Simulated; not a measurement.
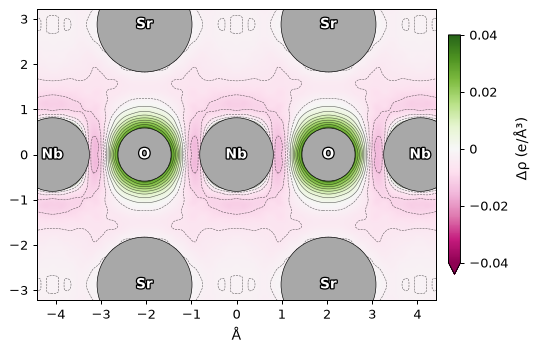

SrNbO3. Difference of the valence pseudo-densities of two functionals at the same geometry, on the (101̄) plane of the calculation cell: r2SCAN less PBEsol.

Space group Pm-3m; a structure from a database of computed crystals, not necessarily the ambient phase.

Both computed with an electronic-structure code (plane waves, PAW), on the same k-point mesh. Grey discs cover the atomic cores.

What does the difference map show?

Against PBEsol, r2SCAN gives less density around Nb (−0.010 e/Å³ on average at 1.1 Å from the nucleus), more density around O (+0.018 e/Å³ on average at 0.7 Å from the nucleus), less density in the space between the atoms (−0.002 e/Å³ on average) and a change of −0.013 e/Å³ at the midpoint of Nb–O and −0.004 e/Å³ at the midpoint of Sr–O.

Wall-clock times with 5 atoms in the input: PBEsol band structure, 4.5 s; r2SCAN band structure, 8.4 s. They ran on 2 threads of Arm Neoverse V1. This isn't a like-for-like benchmark. The hosts were shared, so the times are rough. The program was a development build.
